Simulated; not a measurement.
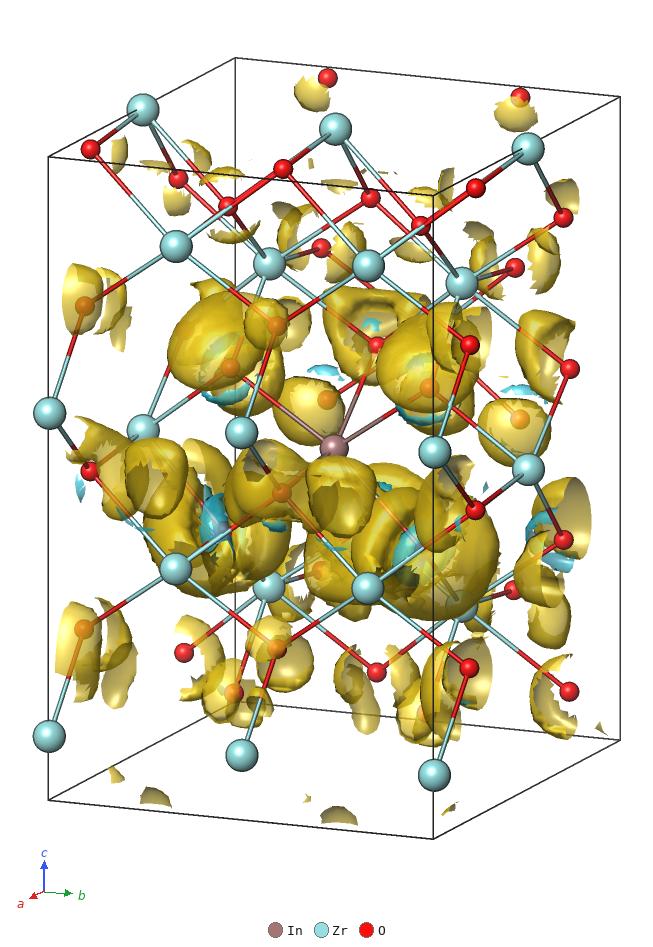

*In on a zirconium site in ZrO2 (48-site supercell, charge −1 at the neutral defect's positions). Change of density from the neutral defect, for each electron added, positive where density is gained: yellow surfaces at +0.004 and cyan ones at −0.004 1/Å³, in the supercell (defect at the centre) seen slightly off an axis (the regions close to the nuclei are left out). Cores are masked to 0.9 Å (In), 1.0 Å (Zr) and 0.6 Å (O).*

Host space group Pnma; k mesh 2×2×1, Gaussian smearing of 0.05 eV; spin-polarised; the charge is compensated by a uniform background, with no correction for the cell's size. The host cell comes from a database of computed structures, not from a measurement. Periodic copies of the defect are only 6.9 Å apart, so its states may overlap. The defect started at one place with small seeded moments; other sites and spin states weren't tried.

These are results of an electronic-structure code, DFT PBE, scalar-relativistic, plane waves, PAW, not measurements.

Core electrons are frozen (PAW), so the fields are smoothed inside the atomic spheres.

Q: Where does the charge come from or go?

A: The map is the change of the whole density, so it holds the host's screening as well as the carrier: about 20 % of it stands above the even share that like atoms far from the site hold, and about 30 % lies on the eight atoms within 2.4 Å of the site, out of 48. The largest shares are on one O atom 2.2 Å from the site (under 10 %) and two O atoms 2.4 Å from the site (10 % together).
- Shares are sums over atomic cells sized by the Bader volumes.
- The moment goes from 1.0 to 0.0 μB.
- The moment changes by about one μB, so the electron added is of one spin; this alone doesn't say whether it belongs to the defect or to a host band.
- The neutral cell has no gap at its Fermi level: its highest electrons sit in a partly filled band, so moments needn't be whole; PBE's narrow gaps, its spreading of carriers and the small cell can add to this.

Run times: 92 s (charged defect), 4.3 s (perfect supercell) and 97 s (neutral defect), on 4 threads of Intel(R) Xeon(R) 6975P-C (Granite Rapids), on a shared host.
